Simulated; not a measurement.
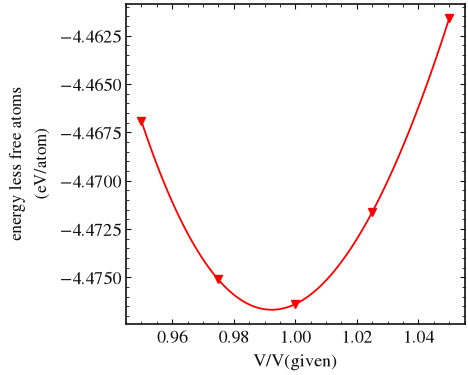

The plot gives the computed energy less free atoms against V/V(given) for ZnO, space group F-43m (No. 216).

The given structure:
```cif
data_structure
_symmetry_space_group_name_H-M 'P 1'
_symmetry_Int_Tables_number 1
_cell_length_a 3.2732
_cell_length_b 3.2732
_cell_length_c 3.2732
_cell_angle_alpha 60.000
_cell_angle_beta 60.000
_cell_angle_gamma 60.000
_cell_volume 24.80
loop_
_atom_site_label
_atom_site_type_symbol
_atom_site_fract_x
_atom_site_fract_y
_atom_site_fract_z
_atom_site_occupancy
Zn1 Zn 0.00000 0.00000 0.00000 1
O1 O 0.75000 0.75000 0.75000 1
```

Computed with an electronic-structure code: periodic Kohn-Sham DFT of a crystal at fixed atoms, scaled to the stated factor times the given cell; pressure positive in compression, energy less spherical unpolarised free atoms. Level: PBE.

```
           setting              value
            method  all-electron LAPW
        relativity             scalar
            k mesh           10×10×10
       occupations        Fermi–Dirac
    smearing width            0.02 eV
basis error target     0.5 (meV/atom)
           nucleus           Gaussian
```

V(given) is 12.40 Å³/atom.

From this curve and the settings, what does the calculation give for the pressure at the same points?

The pressure falls from 6.2 GPa at V/V(given) 0.950 to −6.4 GPa at 1.050, and changes sign near 0.993.

```json
{"V/V(given)": "0.950", "pressure (GPa)": "6.2"}
{"V/V(given)": "0.975", "pressure (GPa)": "2.4"}
{"V/V(given)": "1.000", "pressure (GPa)": "-1.0"}
{"V/V(given)": "1.025", "pressure (GPa)": "-3.9"}
{"V/V(given)": "1.050", "pressure (GPa)": "-6.4"}
```

Cost: 5 timed runs behind this (inputs of 2 atoms) took 5.1 to 6.6 s of wall time each (median 5.1 s), on one thread (processor not recorded). The program was a development build.
